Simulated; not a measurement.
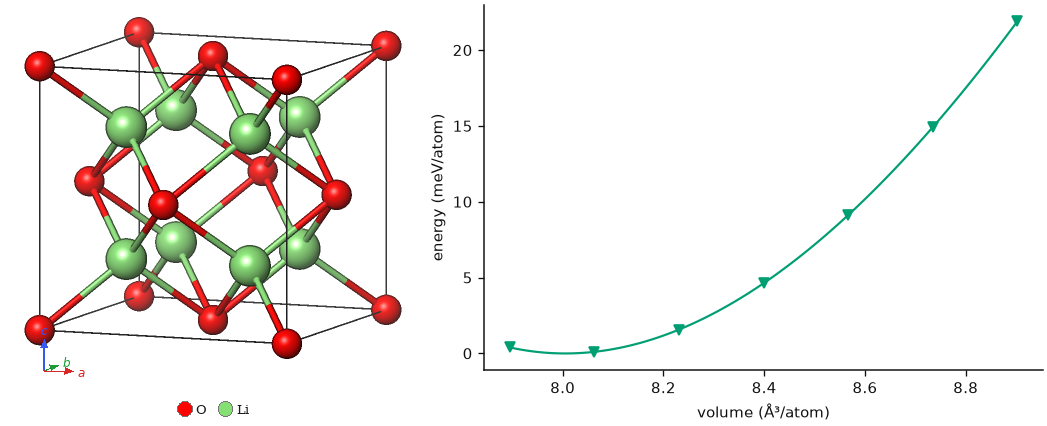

Plotted: energy against volume for Li₂O, space group Fm-3m (No. 225). The conventional cell is drawn beside the plot.

The given structure:
```
CELL_PARAMETERS angstrom
0.00000 2.32685 2.32685
2.32685 0.00000 2.32685
2.32685 2.32685 0.00000
ATOMIC_POSITIONS crystal
O 0.00000 0.00000 0.00000
Li 0.25000 0.25000 0.25000
Li 0.75000 0.75000 0.75000
```

How it was computed, with an electronic-structure code: plane-wave DFT, no spin polarisation; energies at scaled volumes of the given cell, shape and fractions fixed, counted from the fit's minimum, third-order Birch-Murnaghan fit. Level: PBEsol.

- k mesh: 10×10×10
- occupations: Fermi–Dirac
- smearing width: 0.05 eV
- potentials: built-in PAW
- wave cutoff: 420 eV
- density cutoff: 1680 eV

From this curve and the settings, what does the calculation give for the pressure at the same points?

The pressure falls from 1.18 GPa at volume 7.8949 Å³/atom to −7.17 GPa at 8.9027 Å³/atom, and changes sign near 8.01 Å³/atom.

| volume (Å³/atom) | pressure (GPa) |
| --- | --- |
| 7.8949 | 1.18 |
| 8.0628 | −0.59 |
| 8.2308 | −2.18 |
| 8.3988 | −3.63 |
| 8.5668 | −4.93 |
| 8.7347 | −6.11 |
| 8.9027 | −7.17 |

Time and hardware: the PBEsol equation of state behind this (3 atoms in its input) took 4.6 s on 2 threads of Arm Neoverse V1. The host was shared with other jobs. The program was a development build.
